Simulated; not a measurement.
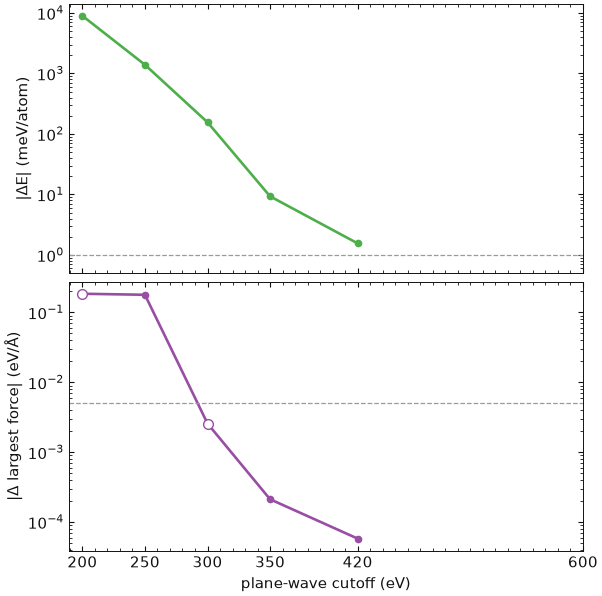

One cell, run at 6 values of the plane-wave cutoff (density cutoff scaled with it).
The run: ScCu (P1, 2 atoms in the cell), by DFT PBE, scalar-relativistic, plane waves, PAW; 10×10×10 k-mesh, Gaussian smearing of 0.1 eV.
ΔE is the free energy less its value at the largest setting, 600 eV.
Dashed lines or grey bands mark the tolerance: 1 meV/atom and 0.005 eV/Å.
On logarithmic panels, open markers lie below the reference value and filled ones above.
The atoms sit off their equilibrium sites.

What is enough for the free energy to 1 meV/atom?

The free energy at the last setting but one, 420 eV, is still more than 1 meV/atom from the largest setting's value, so the scan doesn't show it converged. It is off by 9000 meV/atom at 200 eV, 160 meV/atom at 300 eV and 1.6 meV/atom at 420 eV (always above it). The smaller bases give higher energies, which fall towards the limit as the basis grows.

How does the largest force behave (tolerance 0.005 eV/Å)?

The largest force is within 0.005 eV/Å of the largest setting's value from 300 eV on. It is off by 0.19 eV/Å at 200 eV and 0.18 eV/Å at 250 eV.

Cost: 6 timed runs behind this (PBE single point; inputs of 2 atoms) took 4.8 to 14 s of wall time each (median 6.3 s), on 2 threads (processor not recorded). The program was a development build.
